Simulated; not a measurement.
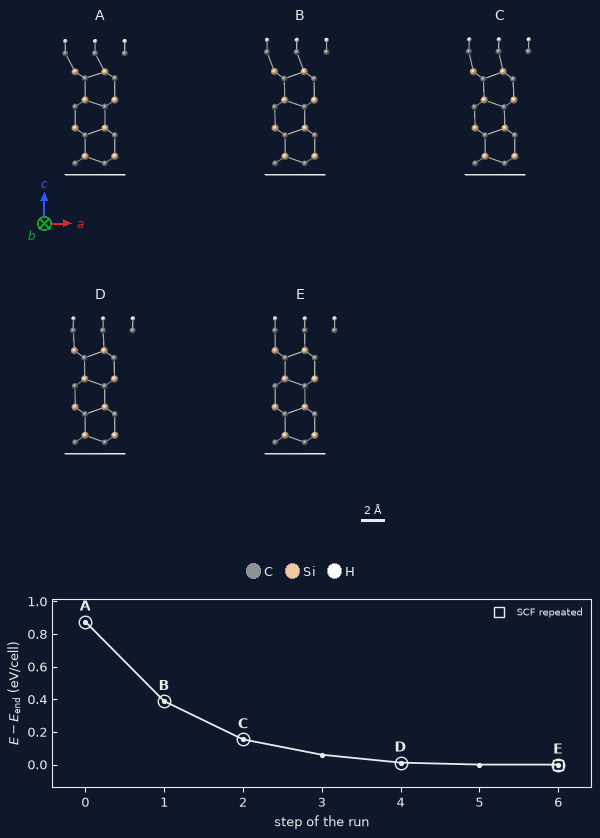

Frames of a constrained relaxation of a slab of composition Si4HC5 (cut from the P6_3mc phase), marked on the history of the run. Style: ball-and-stick. Shown: the 2 × 2 repeat of the cell, outlined in the plane, without the vacuum, along the b axis.

Case: CH put at a bridge C-Si site. The slab is the (0 0 1) face of SiC with CH on it. 4 atoms are held fixed.

All numbers below come from DFT r2SCAN, scalar-relativistic, plane waves, PAW. Set-up: plane-wave cutoff 500 eV; k-point mesh 9 × 9 × 1; occupations gaussian; smearing width 0.05 eV; collinear spin; dipole correction; atoms relaxed in a fixed cell; force threshold 0.03 eV/Å; at most 70 steps.

**What happens along the run?**

The largest moves, 0.89 Å, are those of C and H atoms. Largest moves by element: H 0.89 Å, C 0.89 Å, Si 0.02 Å. The cell doesn't change. Among the contacts that change: C–Si 1.882 → 1.813 Å, C–Si 1.961 → 1.894 Å, C–Si 1.929 → 1.892 Å, C–Si 1.863 → 1.890 Å. Bond angles that change, for instance: C–Si–C 79.5° → 109.6°, Si–C–H 151.9° → 179.3°, C–Si–C 119.4° → 110.3°. The energy falls by 0.876 eV per cell of the calculation in 5 accepted moves (6 points after the start). Largest force component left free by the constraints: 2.6 eV/Å at the start, 0.025 eV/Å at the end. 1 step only repeated the SCF at the same geometry. From step 0 to 1: C and H atoms move most (0.19 Å), energy −0.487 eV per cell of the calculation. From step 1 to 2: the H atom moves most (0.20 Å), energy −0.234 eV per cell of the calculation. From step 2 to 4: C and H atoms move most (0.39 Å), energy −0.143 eV per cell of the calculation. From step 4 to 6: a C atom moves most (0.17 Å), energy −12.1 meV per cell of the calculation.

```csv
step,"E − E(0), meV/atom","largest force component, eV/Å",note
0,0.00,2.6475,
1,-48.74,0.9590,
2,-72.17,0.6745,
3,-81.60,0.2935,
4,-86.44,0.1143,
5,-87.65,0.0251,
6,-87.65,0.0251,"same geometry, SCF repeated"
```

Limits of the set-up: the periodic images lie only 3.1 Å apart, so the values are limited by the cell's size.

Timing: the r2SCAN relaxation behind this (10 atoms in its input) needed 9.6 min on 2 threads of Intel Xeon Platinum 8488C (Sapphire Rapids), with a peak memory of 1.3 GiB. The command was `dft run input.yaml --threads 2 --pin off --max-ram 5120MiB --backend cpu --events-out ev --progress --plain --runs-dir out`. The host was shared, so the time is rough. The program was a development build.
